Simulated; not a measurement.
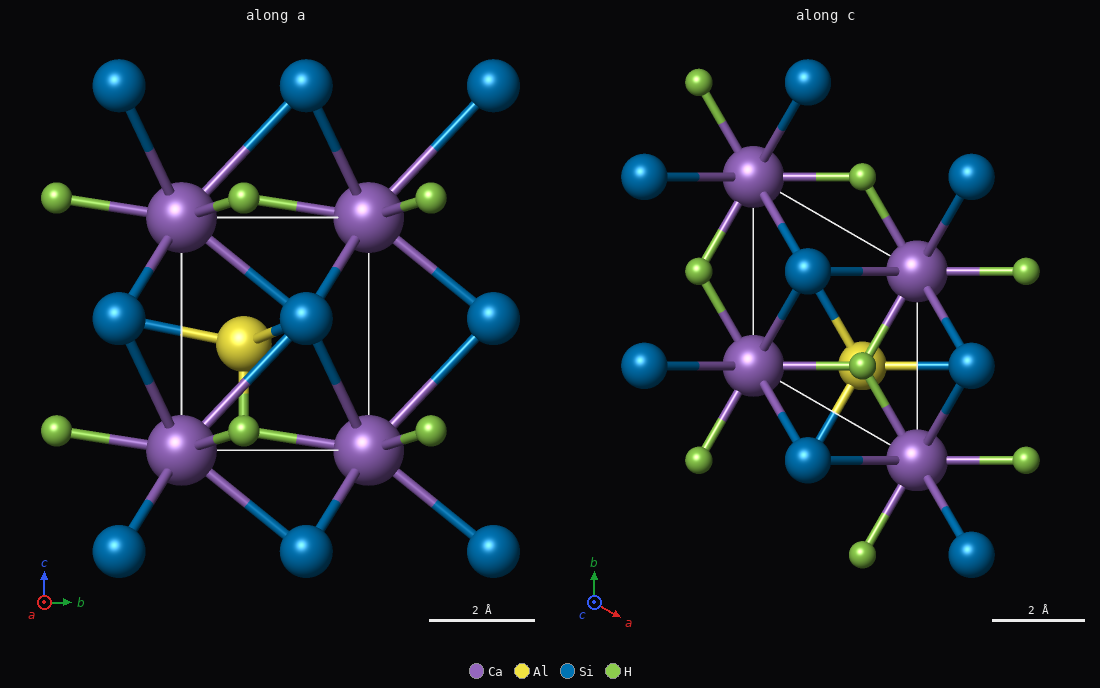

Shown here is a ball-and-stick view of the crystal, taken along the a axis and along the c axis. Atoms at the boundary of the conventional unit cell (the box) are drawn once for each face, edge or corner they touch. A few atoms beyond the faces are included.

CaAlSiH, space group P3m1 (No. 156), a = 4.14 Å, b = 4.14 Å, c = 4.46 Å, α = 90.00°, β = 90.00°, γ = 120.00°.

Method used: DFT PBE, scalar-relativistic, plane waves, PAW. It ran with plane-wave cutoff 420 eV, the zone sampled with 9×9×8 points, Gaussian smearing of 0.03 eV, no spin polarisation.

> Is it conducting or gapped at this level?

A semiconductor at this level, with a gap of 0.30 eV on the k-mesh (the true edges may lie between mesh points, so the gap can be somewhat smaller).

> What pressure does the calculation give for this cell?

The computed pressure is 2.6 GPa (compressed: it would expand). The stress isn't hydrostatic: its largest component is 5.3 GPa in size.

Origin of the cell: a structure listed in the Materials Project. The cell was then strained or its atoms displaced on purpose. It was the input of a calculation with the program.

Run time: the PBE single point behind this (4 atoms in its input) took 7.1 s of wall time on one thread (processor not recorded). The program was a development build.
